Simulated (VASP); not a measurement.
# Geometry relaxation of PtAs₂ (part 2 of 2)

PtAs₂ (12 atoms in the cell); Kohn-Sham DFT of a periodic cell, LDA, VASP PAW LDA potentials, recommended, no spin polarisation (VASP 6.6.1); cutoff 600 eV, 6×6×6 k-mesh, Gaussian smearing of 0.03 eV. The structure derives from an entry of the Crystallography Open Database.

Geometry of the input (Å; fractional positions):
```
5.9907  0.0000  0.0000
0.0000  5.9907  0.0000
0.0000  0.0000  5.9907
As 0.3830  0.3830  0.3830
As 0.1170  0.6170  0.8830
As 0.8830  0.1170  0.6170
As 0.6170  0.8830  0.1170
As 0.6170  0.6170  0.6170
As 0.8830  0.3830  0.1170
As 0.1170  0.8830  0.3830
As 0.3830  0.1170  0.8830
Pt 0.0000  0.0000  0.0000
Pt 0.5000  0.0000  0.5000
Pt 0.5000  0.5000  0.0000
Pt 0.0000  0.5000  0.5000
```

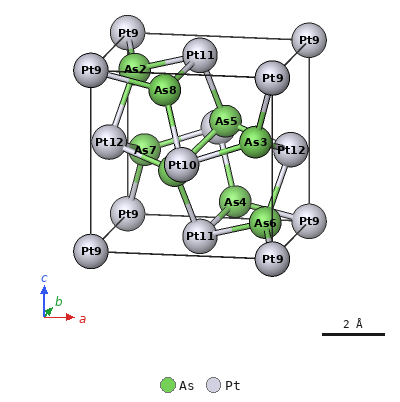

The geometry at step 1 of the log (ball-and-stick view of the cell of the calculation, seen slightly off an axis; atoms are numbered from 1 in the order of the input).

### Parts of OUTCAR, continued
```
 -----------------------------------------------------------------------------------
      2.29452      2.29452      2.29452         0.011546      0.011546      0.011546
      0.70082      3.69617      5.28986        -0.011546     -0.011546      0.011546
      5.28986      0.70082      3.69617         0.011546     -0.011546     -0.011546
      3.69617      5.28986      0.70082        -0.011546      0.011546     -0.011546
      3.69617      3.69617      3.69617        -0.011546     -0.011546     -0.011546
      5.28986      2.29452      0.70082         0.011546      0.011546     -0.011546
      0.70082      5.28986      2.29452        -0.011546      0.011546      0.011546
      2.29452      0.70082      5.28986         0.011546     -0.011546      0.011546
      0.00000      0.00000      0.00000         0.000000      0.000000      0.000000
      2.99534      0.00000      2.99534         0.000000      0.000000      0.000000
      2.99534      2.99534      0.00000         0.000000      0.000000      0.000000
      0.00000      2.99534      2.99534         0.000000      0.000000      0.000000
 -----------------------------------------------------------------------------------
    total drift:                               -0.000000      0.000000     -0.000000

  FREE ENERGIE OF THE ION-ELECTRON SYSTEM (eV)
  ---------------------------------------------------
  free  energy   TOTEN  =       -79.8864478658 eV

  energy  without entropy=      -79.8864478559  energy(sigma->0) =      -79.88644786

--------------------------------------- Ionic step        2  -------------------------------------------

 number of electron      80.0000012 magnetization

 Free energy of the ion-electron system (eV)
  ---------------------------------------------------
  ext. energy  EPLUGINS =         0.00000000
  ---------------------------------------------------
  free energy    TOTEN  =       -79.88653129 eV

  energy without entropy =      -79.88653128  energy(sigma->0) =      -79.88653128

 E-fermi :   7.5106     XC(G=0): -11.4764     alpha+bet :-13.0709

 val. band max:        7.4061548029   @ k =   0.3333   0.3333   0.0000
 cond. band min:       7.6102961085   @ k =   0.5000   0.5000   0.5000
 fundamental gap:      0.2041413056
 Fermi energy:         7.5105547099

 k-point     1 :       0.0000    0.0000    0.0000
  band No.  band energies     occupation
      1      -6.8325      2.00000
      2      -4.8290      2.00000
      3      -4.8290      2.00000
      4      -4.8290      2.00000
      5      -2.6443      2.00000
      6      -2.6443      2.00000
      7      -2.6443      2.00000
      8      -1.3026      2.00000
      9       1.0057      2.00000
     10       1.0057      2.00000
     11       1.0057      2.00000
     12       1.8007      2.00000
     13       1.8007      2.00000
     14       1.8007      2.00000
     15       2.1595      2.00000
     16       2.1595      2.00000
     17       2.6435      2.00000
     18       2.6435      2.00000
     19       2.6435      2.00000
     20       3.1348      2.00000
     21       3.1348      2.00000
     22       3.1348      2.00000
     23       3.6391      2.00000
     24       3.6391      2.00000
     25       3.6391      2.00000
     26       3.9411      2.00000
     27       3.9411      2.00000
     28       3.9703      2.00000
     29       3.9703      2.00000
     30       4.0298      2.00000
     31       4.0997      2.00000
     32       4.0997      2.00000
     33       4.0997      2.00000
     34       4.9388      2.00000
     35       4.9405      2.00000
     36       4.9405      2.00000
     37       4.9405      2.00000
     38       6.4399      2.00000
     39       6.4399      2.00000
     40       6.4399      2.00000
     41       8.0363      0.00000
     42       8.0363      0.00000
     43       8.0363      0.00000
     44       8.9948      0.00000
     45      11.4022      0.00000
     46      11.4022      0.00000
     47      11.4022      0.00000
     48      11.9367      0.00000

 k-point     2 :       0.1667    0.0000    0.0000
  band No.  band energies     occupation
      1      -6.7272      2.00000
      2      -4.9928      2.00000
      3      -4.7764      2.00000
      4      -4.7713      2.00000
      5      -2.7102      2.00000
      6      -2.6587      2.00000
      7      -2.6508      2.00000
      8      -1.5782      2.00000
      9       1.0458      2.00000
     10       1.0778      2.00000
     11       1.2254      2.00000
     12       1.7940      2.00000
     13       1.9076      2.00000
     14       1.9912      2.00000
     15       2.0025      2.00000
     16       2.0404      2.00000
     17       2.1697      2.00000
     18       2.4423      2.00000
     19       2.4562      2.00000
     20       3.0621      2.00000
     21       3.1550      2.00000
     22       3.4307      2.00000
     23       3.5946      2.00000
     24       3.6183      2.00000
     25       3.7098      2.00000
     26       3.7657      2.00000
     27       3.8735      2.00000
     28       3.9832      2.00000
     29       4.1001      2.00000
     30       4.1750      2.00000
     31       4.1850      2.00000
     32       4.3021      2.00000
     33       4.5075      2.00000
     34       4.5914      2.00000
     35       4.9905      2.00000
     36       5.0578      2.00000
     37       5.3602      2.00000
     38       6.3481      2.00000
     39       6.4382      2.00000
     40       6.9696      2.00000
     41       8.0746      0.00000
     42       8.0932      0.00000
     43       8.1160      0.00000
     44       9.1890      0.00000
     45      11.0285      0.00000
     46      11.1935      0.00000
     47      11.3223      0.00000
     48      11.4739      0.00000

 k-point     3 :       0.3333    0.0000    0.0000
  band No.  band energies     occupation
      1      -6.4227      2.00000
      2      -5.4272      2.00000
      3      -4.6570      2.00000
      4      -4.6454      2.00000
      5      -2.7619      2.00000
      6      -2.6775      2.00000
      7      -2.6603      2.00000
      8      -2.1036      2.00000
      9       1.0063      2.00000
     10       1.2431      2.00000
     11       1.3449      2.00000
     12       1.3663      2.00000
     13       1.7371      2.00000
     14       2.0298      2.00000
     15       2.0426      2.00000
     16       2.1867      2.00000
     17       2.1913      2.00000
     18       2.5097      2.00000
     19       2.6139      2.00000
     20       2.6658      2.00000
     21       3.0902      2.00000
     22       3.4098      2.00000
     23       3.4381      2.00000
     24       3.5579      2.00000
     25       3.7574      2.00000
     26       3.8278      2.00000
     27       3.8693      2.00000
     28       3.9860      2.00000
     29       4.1169      2.00000
     30       4.2281      2.00000
     31       4.2526      2.00000
     32       4.3243      2.00000
     33       4.8808      2.00000
     34       4.9837      2.00000
     35       5.3268      2.00000
     36       5.4191      2.00000
     37       6.0402      2.00000
     38       6.1344      2.00000
     39       6.5161      2.00000
     40       7.1043      2.00000
     41       8.3677      0.00000
     42       8.4195      0.00000
     43       8.4512      0.00000
     44       9.6050      0.00000
     45       9.9554      0.00000
     46      10.6897      0.00000
     47      10.9474      0.00000
     48      11.3042      0.00000

 k-point     4 :       0.5000    0.0000    0.0000
  band No.  band energies     occupation
      1      -5.9590      2.00000
      2      -5.9590      2.00000
      3      -4.5820      2.00000
      4      -4.5820      2.00000
      5      -2.7279      2.00000
      6      -2.7279      2.00000
      7      -2.5101      2.00000
      8      -2.5101      2.00000
      9       1.0191      2.00000
     10       1.0191      2.00000
     11       1.4710      2.00000
     12       1.4710      2.00000
     13       1.6308      2.00000
     14       1.6308      2.00000
     15       2.1913      2.00000
     16       2.1913      2.00000
     17       2.2819      2.00000
     18       2.2819      2.00000
     19       3.0690      2.00000
     20       3.0690      2.00000
     21       3.1917      2.00000
     22       3.1917      2.00000
     23       3.2425      2.00000
     24       3.2425      2.00000
     25       3.8329      2.00000
     26       3.8329      2.00000
     27       3.9475      2.00000
     28       3.9475      2.00000
     29       4.1886      2.00000
     30       4.1886      2.00000
     31       4.2325      2.00000
     32       4.2325      2.00000
     33       5.3347      2.00000
     34       5.3347      2.00000
     35       5.4967      2.00000
     36       5.4967      2.00000
     37       6.1791      2.00000
     38       6.1791      2.00000
     39       6.5712      2.00000
     40       6.5712      2.00000
     41       8.8696      0.00000
     42       8.8696      0.00000
     43       9.0252      0.00000
     44       9.0252      0.00000
     45      10.0871      0.00000
     46      10.0871      0.00000
     47      11.0144      0.00000
     48      11.0144      0.00000

 k-point     5 :       0.1667    0.1667    0.0000
  band No.  band energies     occupation
      1      -6.6227      2.00000
      2      -4.9284      2.00000
      3      -4.9237      2.00000
      4      -4.7254      2.00000
      5      -2.7742      2.00000
      6      -2.7492      2.00000
      7      -2.6165      2.00000
      8      -1.8117      2.00000
      9       1.0559      2.00000
     10       1.2640      2.00000
     11       1.3640      2.00000
     12       1.7185      2.00000
     13       1.8372      2.00000
     14       1.8418      2.00000
     15       1.9285      2.00000
     16       2.0948      2.00000
     17       2.1612      2.00000
     18       2.2373      2.00000
     19       2.5926      2.00000
     20       3.1000      2.00000
     21       3.1284      2.00000
     22       3.3252      2.00000
     23       3.3313      2.00000
     24       3.6949      2.00000
     25       3.7031      2.00000
     26       3.8975      2.00000
     27       3.8999      2.00000
     28       3.9906      2.00000
     29       4.0086      2.00000
     30       4.1341      2.00000
     31       4.4110      2.00000
     32       4.4132      2.00000
     33       4.6644      2.00000
     34       4.6845      2.00000
     35       5.1940      2.00000
     36       5.2318      2.00000
     37       5.4950      2.00000
     38       6.3407      2.00000
     39       6.7787      2.00000
     40       6.8032      2.00000
     41       8.0688      0.00000
     42       8.2294      0.00000
     43       8.3189      0.00000
     44       9.3571      0.00000
     45      10.5855      0.00000
     46      10.9916      0.00000
     47      11.2498      0.00000
     48      11.3438      0.00000

 [... the levels of 18 k-points are left out ...]

 k-point    24 :       0.5000    0.5000    0.5000
  band No.  band energies     occupation
      1      -4.7980      2.00000
      2      -4.7980      2.00000
      3      -4.7980      2.00000
      4      -4.7980      2.00000
      5      -3.6059      2.00000
      6      -3.6059      2.00000
      7      -3.6059      2.00000
      8      -3.6059      2.00000
      9       0.8549      2.00000
     10       0.8549      2.00000
     11       0.8549      2.00000
     12       0.8549      2.00000
     13       1.7901      2.00000
     14       1.7901      2.00000
     15       1.7901      2.00000
     16       1.7901      2.00000
     17       3.6069      2.00000
     18       3.6069      2.00000
     19       3.6069      2.00000
     20       3.6069      2.00000
     21       3.7359      2.00000
     22       3.7359      2.00000
     23       3.7359      2.00000
     24       3.7359      2.00000
     25       4.0743      2.00000
     26       4.0743      2.00000
     27       4.0743      2.00000
     28       4.0743      2.00000
     29       4.1029      2.00000
     30       4.1029      2.00000
     31       4.1029      2.00000
     32       4.1029      2.00000
     33       6.3229      2.00000
     34       6.3229      2.00000
     35       6.3229      2.00000
     36       6.3229      2.00000
     37       6.6867      2.00000
     38       6.6867      2.00000
     39       6.6867      2.00000
     40       6.6867      2.00000
     41       7.6103      0.00000
     42       7.6103      0.00000
     43       7.6103      0.00000
     44       7.6103      0.00000
     45      10.3276      0.00000
     46      10.3276      0.00000
     47      10.3276      0.00000
     48      10.3276      0.00000

------------------------ aborting loop because EDIFF is reached ----------------------------------------

  FORCE on cell =-STRESS in cart. coord.  units (eV):
  Direction    XX          YY          ZZ          XY          YZ          ZX
  --------------------------------------------------------------------------------------
  -------------------------------------------------------------------------------------
  Total       -4.1655874     -4.1655874     -4.1655874      0.0000000      0.0000000      0.0000000
  in kB      -31.0425204    -31.0425204    -31.0425204      0.0000000      0.0000000      0.0000000
  external PRESSURE =     -31.0425204 kB  Pullay stress =       0.0000000 kB

 VOLUME and BASIS-vectors are now :
 -----------------------------------------------------------------------------
  energy-cutoff  :      600.00
  volume of cell :      215.00
      direct lattice vectors                 reciprocal lattice vectors
     5.990686889  0.000000000  0.000000000     0.166925766  0.000000000  0.000000000
     0.000000000  5.990686889  0.000000000     0.000000000  0.166925766  0.000000000
     0.000000000  0.000000000  5.990686889     0.000000000  0.000000000  0.166925766

 POSITION                                       TOTAL-FORCE (eV/Angst)
 -----------------------------------------------------------------------------------
      2.29508      2.29508      2.29508         0.000968      0.000968      0.000968
      0.70027      3.69561      5.29042        -0.000968     -0.000968      0.000968
      5.29042      0.70027      3.69561         0.000968     -0.000968     -0.000968
      3.69561      5.29042      0.70027        -0.000968      0.000968     -0.000968
      3.69561      3.69561      3.69561        -0.000968     -0.000968     -0.000968
      5.29042      2.29508      0.70027         0.000968      0.000968     -0.000968
      0.70027      5.29042      2.29508        -0.000968      0.000968      0.000968
      2.29508      0.70027      5.29042         0.000968     -0.000968      0.000968
      0.00000      0.00000      0.00000        -0.000000      0.000000      0.000000
      2.99534      0.00000      2.99534        -0.000000      0.000000      0.000000
      2.99534      2.99534      0.00000        -0.000000      0.000000      0.000000
      0.00000      2.99534      2.99534        -0.000000      0.000000      0.000000
 -----------------------------------------------------------------------------------
    total drift:                               -0.000000      0.000000     -0.000000

  FREE ENERGIE OF THE ION-ELECTRON SYSTEM (eV)
  ---------------------------------------------------
  free  energy   TOTEN  =       -79.8865312898 eV

  energy  without entropy=      -79.8865312796  energy(sigma->0) =      -79.88653128

 reached required accuracy - stopping structural energy minimisation
```

### CONTCAR
```
As2Pt
   1.00000000000000
     5.9906868892000000    0.0000000000000000    0.0000000000000000
     0.0000000000000000    5.9906868892000000    0.0000000000000000
     0.0000000000000000    0.0000000000000000    5.9906868892000000
  As              Pt
     8     4
Direct
     0.3831074316615692    0.3831074316615692    0.3831074316615692
     0.1168925683384308    0.6168925683384309    0.8831074316615691
     0.8831074316615691    0.1168925683384308    0.6168925683384309
     0.6168925683384309    0.8831074316615691    0.1168925683384308
     0.6168925683384309    0.6168925683384309    0.6168925683384309
     0.8831074316615691    0.3831074316615692    0.1168925683384308
     0.1168925683384308    0.8831074316615691    0.3831074316615692
     0.3831074316615692    0.1168925683384308    0.8831074316615691
     0.0000000000000000    0.0000000000000000    0.0000000000000000
     0.5000000000000000    0.0000000000000000    0.5000000000000000
     0.5000000000000000    0.5000000000000000    0.0000000000000000
     0.0000000000000000    0.5000000000000000    0.5000000000000000

  0.00000000E+00  0.00000000E+00  0.00000000E+00
  0.00000000E+00  0.00000000E+00  0.00000000E+00
  0.00000000E+00  0.00000000E+00  0.00000000E+00
  0.00000000E+00  0.00000000E+00  0.00000000E+00
  0.00000000E+00  0.00000000E+00  0.00000000E+00
  0.00000000E+00  0.00000000E+00  0.00000000E+00
  0.00000000E+00  0.00000000E+00  0.00000000E+00
  0.00000000E+00  0.00000000E+00  0.00000000E+00
  0.00000000E+00  0.00000000E+00  0.00000000E+00
  0.00000000E+00  0.00000000E+00  0.00000000E+00
  0.00000000E+00  0.00000000E+00  0.00000000E+00
  0.00000000E+00  0.00000000E+00  0.00000000E+00
```

### Trajectory as extended XYZ (Å, eV, eV/Å), 2 frames, from step=0 to step=1
```
12
Lattice="5.9907 0.0000 0.0000 0.0000 5.9907 0.0000 0.0000 0.0000 5.9907" Properties=species:S:1:pos:R:3:forces:R:3 step=0 energy=-79.88645
As    2.2945    2.2945    2.2945    0.0115   0.0115   0.0115
As    0.7008    3.6962    5.2899   -0.0115  -0.0115   0.0115
As    5.2899    0.7008    3.6962    0.0115  -0.0115  -0.0115
As    3.6962    5.2899    0.7008   -0.0115   0.0115  -0.0115
As    3.6962    3.6962    3.6962   -0.0115  -0.0115  -0.0115
As    5.2899    2.2945    0.7008    0.0115   0.0115  -0.0115
As    0.7008    5.2899    2.2945   -0.0115   0.0115   0.0115
As    2.2945    0.7008    5.2899    0.0115  -0.0115   0.0115
Pt    0.0000    0.0000    0.0000    0.0000   0.0000   0.0000
Pt    2.9953    0.0000    2.9953    0.0000   0.0000   0.0000
Pt    2.9953    2.9953    0.0000    0.0000   0.0000   0.0000
Pt    0.0000    2.9953    2.9953    0.0000   0.0000   0.0000
12
Lattice="5.9907 0.0000 0.0000 0.0000 5.9907 0.0000 0.0000 0.0000 5.9907" Properties=species:S:1:pos:R:3:forces:R:3 step=1 energy=-79.88653
As    2.2951    2.2951    2.2951    0.0010   0.0010   0.0010
As    0.7003    3.6956    5.2904   -0.0010  -0.0010   0.0010
As    5.2904    0.7003    3.6956    0.0010  -0.0010  -0.0010
As    3.6956    5.2904    0.7003   -0.0010   0.0010  -0.0010
As    3.6956    3.6956    3.6956   -0.0010  -0.0010  -0.0010
As    5.2904    2.2951    0.7003    0.0010   0.0010  -0.0010
As    0.7003    5.2904    2.2951   -0.0010   0.0010   0.0010
As    2.2951    0.7003    5.2904    0.0010  -0.0010   0.0010
Pt    0.0000    0.0000    0.0000    0.0000   0.0000   0.0000
Pt    2.9953    0.0000    2.9953    0.0000   0.0000   0.0000
Pt    2.9953    2.9953    0.0000    0.0000   0.0000   0.0000
Pt    0.0000    2.9953    2.9953    0.0000   0.0000   0.0000
```

The LDA relaxation behind this (12 atoms in its input) took 51 s on 4 MPI ranks of AMD EPYC 9R45 (Zen 5). Command: `mpirun -np 4 vasp_std > vasp.out`. The host was shared with other jobs, which can slow a run.
